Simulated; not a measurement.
The coordinates of a crystal:

```yaml
crystal:
  lattice:
    - [3.16000, 0.00000, 0.00000]
    - [0.00000, 3.16000, 0.00000]
    - [0.00000, 0.00000, 2.90720]
  atoms:
    - { symbol: Sb, position: [0.00000, 0.00000, 0.00000] }
```

> What crystal do these data define?

The element is antimony. It is primitive tetragonal, space group P4/mmm (No. 123). The cell holds one atom. About every Sb there are six Sb in a distorted octahedral arrangement at 2.91 to 3.16 Å. The bonds build a three-dimensional framework.

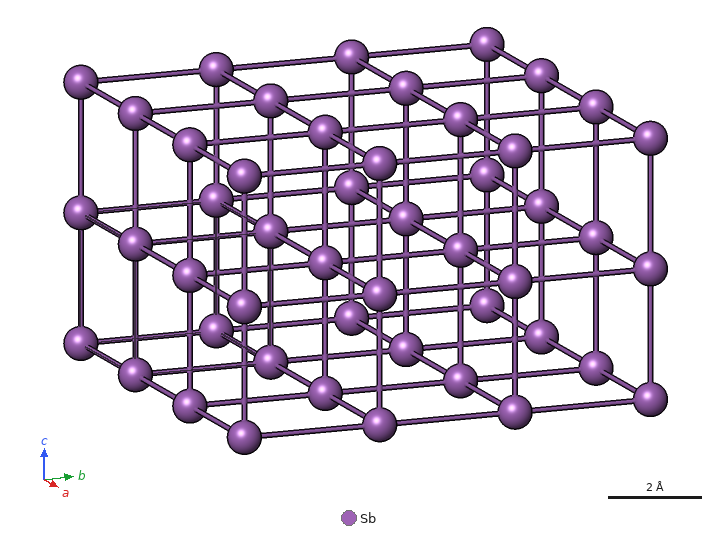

An orthographic ball-and-stick view of the structure, slightly off an axis. A block of 3×3×2 cells is shown, with one conventional unit cell in solid outline.

Its origin is a structure as deposited in the Crystallography Open Database. The cell was then strained or its atoms displaced on purpose. It was the input of a calculation with the program.

Run time: the r2SCAN single point behind this took 23 s (wall time) on one thread of Arm Neoverse V1, with a peak memory of 0.47 GiB. The host was shared with other jobs. The program was a development build.
